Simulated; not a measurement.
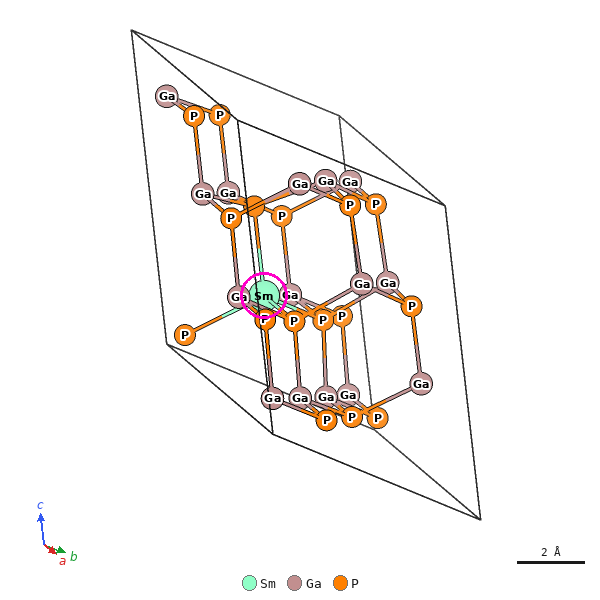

We look at a ball-and-stick model of the crystal slightly off an axis. One supercell is framed, with atoms on its boundary repeated. The host is GaP, in a cell of 32 sites, and the cell carries a charge of -1. A ring marks the defect's site.

Where does the cell differ from the host, and how?

Answer. Samarium on a gallium site (a substitutional impurity). It is bonded to four P in a tetrahedral arrangement at about 2.7 Å.

The atoms were relaxed in the host's cell with the program, DFT PBE, scalar-relativistic, plane waves, PAW.

The PBE relaxation behind this (32 atoms in its input) needed 29 s of wall time on 8 threads of Arm Neoverse V1, with a peak memory of 2.6 GiB. The machine was shared, so the time is rough. The program was a development build.
